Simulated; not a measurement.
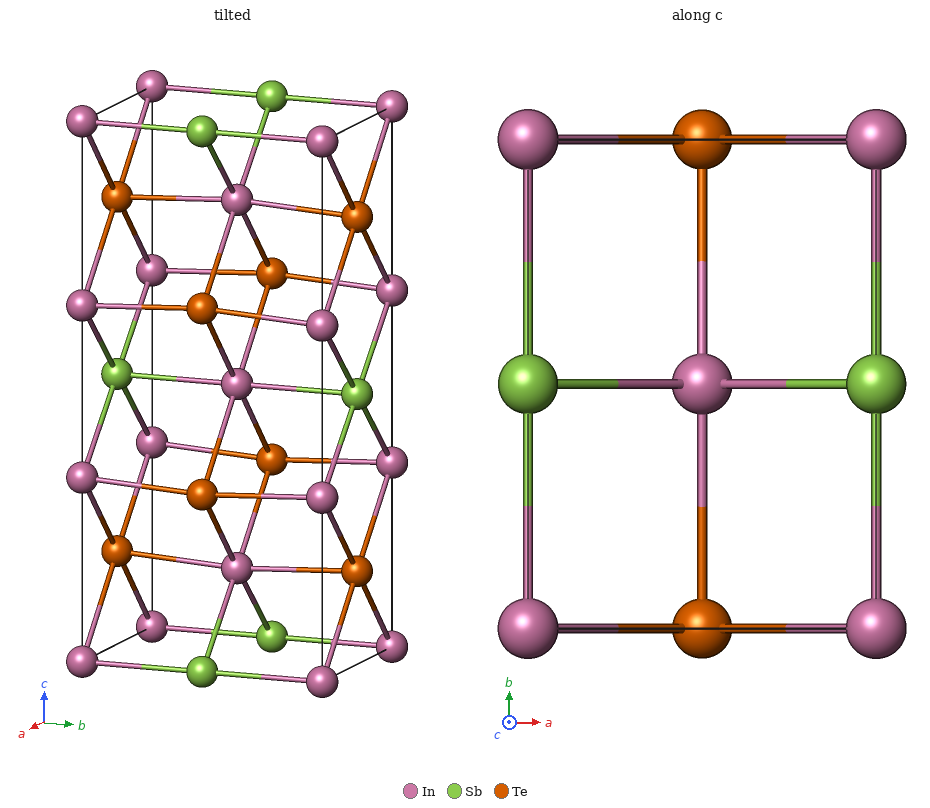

Crystal structure, ball-and-stick style, seen slightly off an axis and along the c axis. The edges of the conventional unit cell are marked. Cell: a = 4.42 Å, b = 6.20 Å, c = 13.22 Å, α = 90.00°, β = 90.00°, γ = 90.00°.

The cell started as a structure listed in the Materials Project. Earlier steps of the study may have refined or changed the cell and positions. A calculation with the program used it as input.

**What can be read from this drawing?**

The structure is one of In$_{3}$SbTe$_{2}$. Its lattice is body-centred orthorhombic, its space group Immm (No. 71). One cell contains 6 In, 2 Sb, 4 Te, 12 atoms in all. Each In atom has four Te and two Sb in an octahedral arrangement (about 3.1 to 3.2 Å to Te, 3.1 Å to Sb) around it. Each Sb atom is coordinated by six In in an octahedral arrangement at about 3.1 Å. Around each Te lie six In in an octahedral arrangement at about 3.1 to 3.2 Å. The bonds build a three-dimensional framework.

The calculation used DFT r2SCAN, scalar-relativistic, plane waves, PAW, with a kinetic-energy cutoff of 500 eV, k-points about 0.17 Å⁻¹ apart, Gaussian smearing of 0.1 eV, no spin polarisation.

**Is the electronic structure metallic or gapped?**

A metal: bands cross the Fermi level.

**List the Bader charges.**

In +0.61 to +0.65 e; Sb -0.52 e; Te -0.70 e.

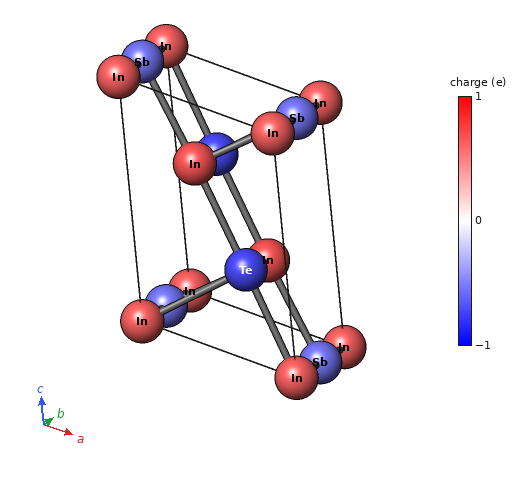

The atoms coloured by those charges. The run's cell of 6 atoms is drawn in a reduced setting, so axes and origin can differ from the first picture.

**Does the calculation find this structure at rest?**

No. The largest force is 0.04 eV/Å, on In. The pressure is -1.3 GPa, so the cell would contract.

Time and hardware: the r2SCAN single point behind this (6 atoms in its input) took 6.8 min (wall time) on one thread of Intel Xeon Platinum 8488C (Sapphire Rapids), with a peak memory of 2.3 GiB. Launch command: `dft run input.yaml --threads 1 --pin off --max-ram 2560MiB --backend cpu --events-out ev --progress --plain --runs-dir out`. The host was shared, so the time is rough. The program was a development build.
